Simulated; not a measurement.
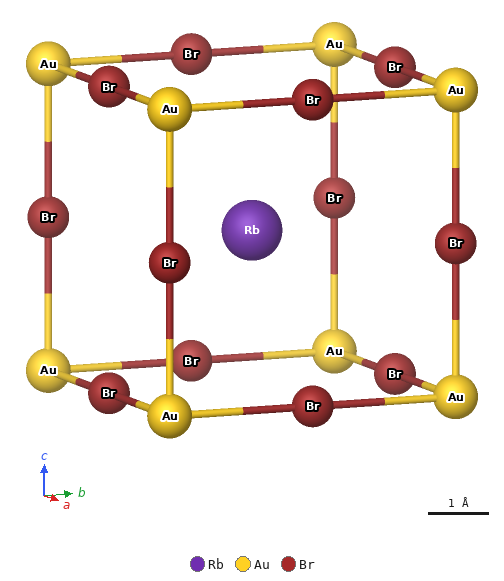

Normal modes of crystalline RbAuBr$_{3}$, at the zone centre. A ball-and-stick model of the cell of the calculation, seen slightly off an axis. Only the shorter bonds are drawn.

The calculation used an electronic-structure code, DFT LDA, scalar-relativistic, plane waves, PAW. (plane-wave cutoff 420 eV; k-point mesh 8 × 8 × 8; occupations fermi dirac; smearing width 0.15 eV; no spin polarisation)

The frequencies depend somewhat on the k-mesh and the smearing.

### Which optical modes does it have, at what frequencies, and is it stable there?

The calculation's cell holds 5 atoms, so there are 12 optical modes, in 4 levels. The optical modes span 3T₁u + T₂u. No level is unstable.

```json
{"level": "1", "symmetry": "T₁u", "frequency (cm⁻¹)": "39", "activity": "infrared-active"}
{"level": "2", "symmetry": "T₂u", "frequency (cm⁻¹)": "56", "activity": "silent"}
{"level": "3", "symmetry": "T₁u", "frequency (cm⁻¹)": "74", "activity": "infrared-active"}
{"level": "4", "symmetry": "T₁u", "frequency (cm⁻¹)": "199", "activity": "infrared-active"}
```

The crystal is a metal, so free carriers screen the infrared response.

The modes drawn as arrows (one member of each degenerate set):

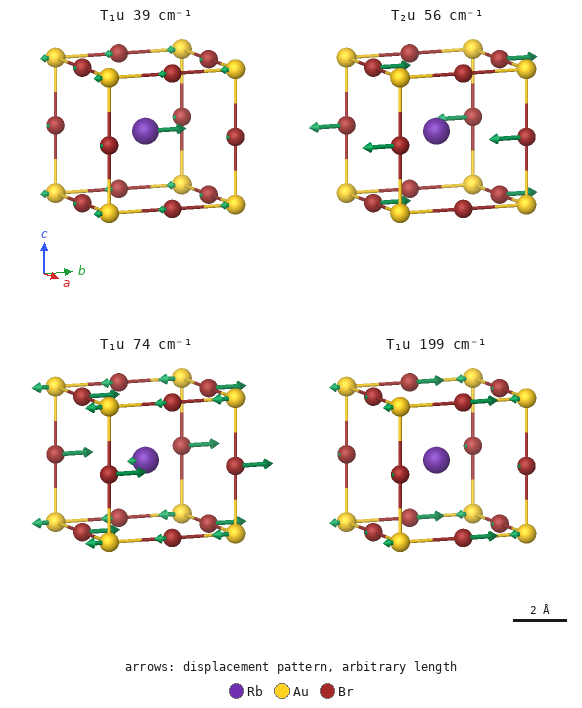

Limits of the set-up: an odd number of electrons was run without spin polarisation, which fails if the electron would localise.

The LDA phonon run behind this took 2.6 min (wall time) on 2 threads of Intel Xeon at 2.7 GHz, with a peak memory of 1.8 GiB. Command: `dft run input.yaml --threads 2 --pin off --max-ram 6144MiB --backend cpu --events-out ev --progress --plain --runs-dir out`. The host was shared, so the time is rough. The program was a development build.
